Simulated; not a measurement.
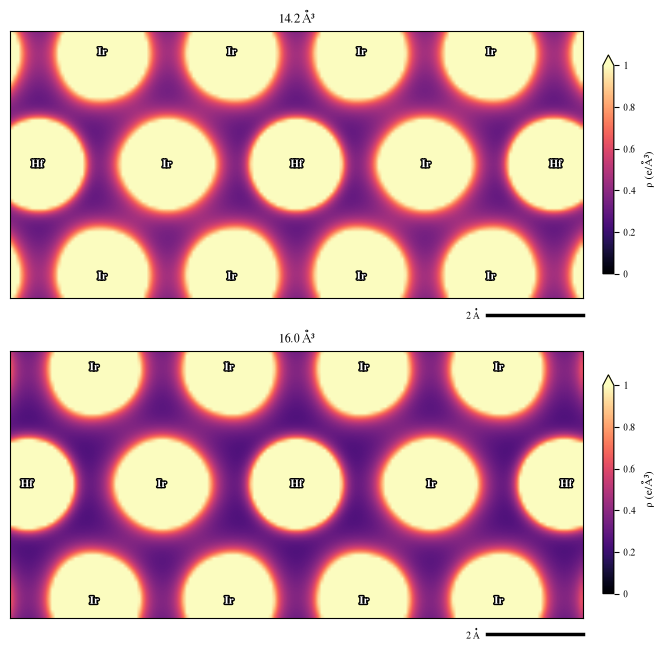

HfIr$_{3}$. The valence electron density of cells scaled evenly to different volumes (given per atom above each panel), on the (111) plane of each (indices in the axes of the cell below), at one length scale and on one colour scale.

The calculation used Kohn-Sham DFT of a periodic cell, PBE, built-in PAW.

In a PAW calculation such maps are meaningful between the atoms, not at the nuclei.

The largest cell:

```yaml
crystal:
  lattice:
    - [4.00300, 0.00000, 0.00000]
    - [0.00000, 4.00300, 0.00000]
    - [0.00000, 0.00000, 4.00300]
  atoms:
    - { symbol: Ir, position: [0.50000, 0.50000, 0.00000] }
    - { symbol: Ir, position: [0.50000, 0.00000, 0.50000] }
    - { symbol: Ir, position: [0.00000, 0.50000, 0.50000] }
    - { symbol: Hf, position: [0.00000, 0.00000, 0.00000] }
```

| volume (Å³/atom) | Ir–Ir contact in the plane (Å) | ρ at its midpoint (e/Å³) | pressure (GPa) | 
| --- | --- | --- | --- |
| 14.22 | 2.719 | 0.453 | 32.6 | 
| 14.83 | 2.757 | ? | ? | 
| 16.04 | 2.831 | 0.375 | −6.8 | 

Estimate the missing row, and compare with the calculation.

Over the known rows ln ρ falls by 1.69 per Å of Ir–Ir distance (the line through the two), which gives 0.425 e/Å³ at 2.757 Å; the calculation gives 0.425 e/Å³. For the pressure, a straight line in volume between the neighbouring rows gives 19.4 GPa; the calculation gives 16.5, lower because pressure rises ever faster on compression.

Timing: 3 timed runs behind this (PBE single point; inputs of 4 atoms) needed 2.5 to 2.6 s of wall time each, on 2 threads of Arm Neoverse V1. Launch command: `dft run input.yaml --threads 2 --pin off --max-ram 5120MiB --backend cpu --events-out ev --progress --plain --runs-dir out`. The hosts were shared with other jobs. The program was a development build.
